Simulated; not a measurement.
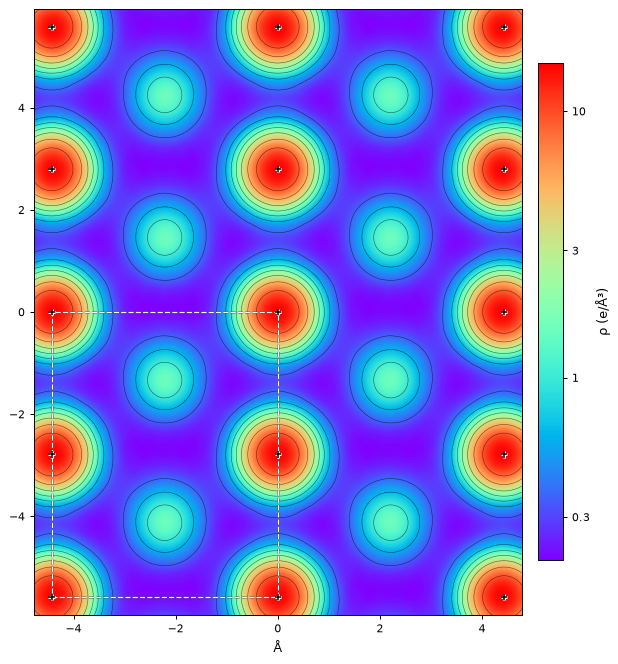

The valence pseudo-density on a plane through atoms (crosses mark nuclei in the plane).

The calculation used DFT PBEsol, scalar-relativistic, plane waves, PAW.

Candidates:
A. Rh, a = 2.97 Å, b = 4.73 Å, c = 4.43 Å, α = 90.00°, β = 90.00°, γ = 90.00°. Space group Cmcm; a structure from a database of computed crystals, not necessarily the ambient phase; changed on purpose from its base cell (strain +0.0875 x Voigt [1, 0, 0, 0, 0, 0], atoms carried along); computed pressure about −27 GPa in this cell; computed without spin polarisation.
B. AlNi, a = 2.86 Å, b = 2.86 Å, c = 2.86 Å, α = 90.00°, β = 90.00°, γ = 90.00°. Space group Pm-3m; a structure from a database of computed crystals, not necessarily the ambient phase; computed without spin polarisation.
C. SnS, a = 5.74 Å, b = 5.74 Å, c = 5.74 Å, α = 90.00°, β = 90.00°, γ = 90.00°. Space group Fm-3m.

Which system is this?

Candidate A: Rh on the (110) plane of the conventional cell, which holds Rh. Rh–Rh (2.79 Å): the density is about 0.3 e/Å³ at the midpoint.

Wall time of the runs with 2 atoms in the input: PBEsol cell relaxation (2 runs), 6 to 11 s each; PBEsol single point, 27 s. They ran on one thread of various Arm Neoverse and Intel Xeon processors. Each time covers all that its run computed. The hosts were shared, and the program was a development build.
